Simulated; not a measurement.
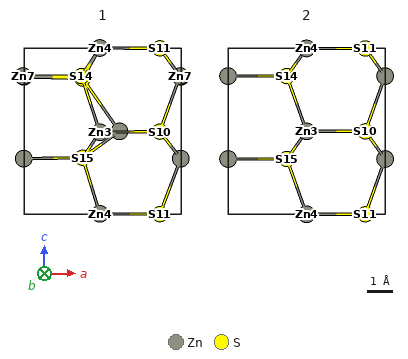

Two geometries of a defect cell of composition Zn$_{8}$S$_{7}$, drawn at one scale. One is the start of a relaxation, the other its converged end. The picture is a ball-and-stick view of the cell of the calculation (origin shifted), seen along the b axis.

These are results of an electronic-structure code, DFT PBE, scalar-relativistic, plane waves, PAW, not measurements. Set-up: plane-wave cutoff 420 eV; k-point mesh 2 × 2 × 2; occupations gaussian; smearing width 0.01 eV; no spin polarisation; atoms relaxed in a fixed cell; force threshold 0.025 eV/Å; at most 45 steps.

Which of the two is the end point?

Answer. Structure 1 is the relaxed one. Case: S vacancy (site b), charge +0, atoms relaxed at the host's cell. The energy falls by 0.276 eV per cell of the calculation in 7 accepted moves (8 points after the start). Largest force component: 0.49 eV/Å at the start, 0.013 eV/Å at the end. The line search rejected the trial step at point 7 of the run, counted from 0. A Zn atom moves most: 0.68 Å along +a. Largest moves by element: Zn 0.68 Å, S 0.10 Å. The cell doesn't change. Some distances before and after: S–Zn 2.356 → 2.582 Å, S–Zn 2.361 → 2.408 Å, S–Zn 2.356 → 2.382 Å, S–Zn 2.361 → 2.352 Å. Bond angles that change, for instance: S–Zn–S 109.3° → 90.6°, Zn–S–Zn 109.6° → 126.6°, S–Zn–S 109.3° → 116.8°. Cost: 17 s on 4 threads of Arm Neoverse V2, with other jobs on the host, peak memory 0.83 GiB.

Limits of the set-up: the periodic images lie only 6.3 Å apart, so the values are limited by the cell's size.
